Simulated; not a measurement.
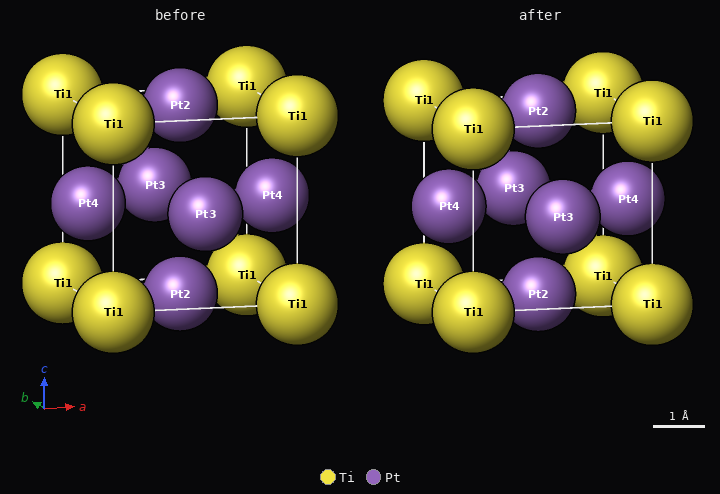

Left: a symmetric starting cell of TiPt$_{3}$ (made from another compound by putting Pt in place of Os). Right: the same structure after one change, at the same scale. A spheres-only model of the cell of the calculation, seen slightly off an axis.

Computed with DFT PBEsol, scalar-relativistic, plane waves, PAW. Set-up: plane-wave cutoff 420 eV; k-point mesh 12 × 12 × 12; occupations gaussian; smearing width 0.1 eV; no spin polarisation.

Which change leads from the left to the right?

Answer. All lengths are scaled by −2.8 % (volume −8.0 %), the atoms keeping their fractional coordinates. No relaxation follows. The starting cell wasn't computed here and needn't be at equilibrium, so the pressure needn't be due to the change alone.

How do the computed properties respond?

Answer. Among the bonded contacts that change: Pt–Ti 2.682 → 2.608 Å, Pt–Pt 2.682 → 2.608 Å. The space group stays Pm-3m (No. 221). The pressure is 66.9 GPa (not all of it need come from the change, since the unchanged cell can be under pressure at this level too). All forces vanish by symmetry.

Time and hardware: the PBEsol single point behind this (4 atoms in its input) needed 9.7 s (wall time) on one thread (processor not recorded). Launch command: `dft run input.yaml --threads 1 --pin off --max-ram 1331MiB --backend cpu --events-out ev --progress --plain --runs-dir out`. The program was a development build.
